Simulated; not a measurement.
System: Si (space group Fd-3m).

Computed with an electronic-structure code: plane-wave DFT, no spin polarisation; energies at scaled volumes of the given cell, shape and fractions fixed, counted from the fit's minimum, third-order Birch-Murnaghan fit. All runs: no spin polarisation.

k mesh 6×6×6; occupations Fermi–Dirac; smearing width 0.05 eV; potentials built-in PAW; wave cutoff 420 eV; density cutoff 1680 eV.

Describe the result: the energy against volume, with one curve for each functional. The cases: PBE0; HSE06.

The fitted equilibrium volumes, smallest first, are PBE0 20.097, HSE06 20.132 Å³/atom. The fitted bulk moduli, smallest first, are HSE06 98.5, PBE0 99.6 GPa.

PBE0:
```csv
volume (Å³/atom),energy (meV/atom)
18.95,22.31
19.36,9.02
19.76,1.79
20.16,0.07
20.57,3.29
20.97,10.98
21.37,22.69
```

HSE06:
```csv
volume (Å³/atom),energy (meV/atom)
18.95,23.46
19.36,9.79
19.76,2.15
20.16,0.02
20.57,2.80
20.97,10.02
21.37,21.25
```

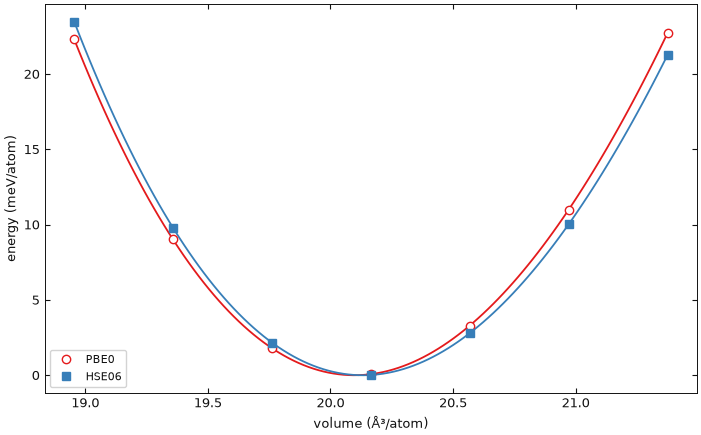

Time and hardware: 16 timed runs behind this (inputs of 2 atoms) needed 9.3 s to 3.3 min of wall time each (median 25 s), on 2 threads of AMD EPYC 7R13 (Zen 3), plus one NVIDIA H100 GPU for 14 of the runs. The hosts were shared with other jobs. The program was a development build.
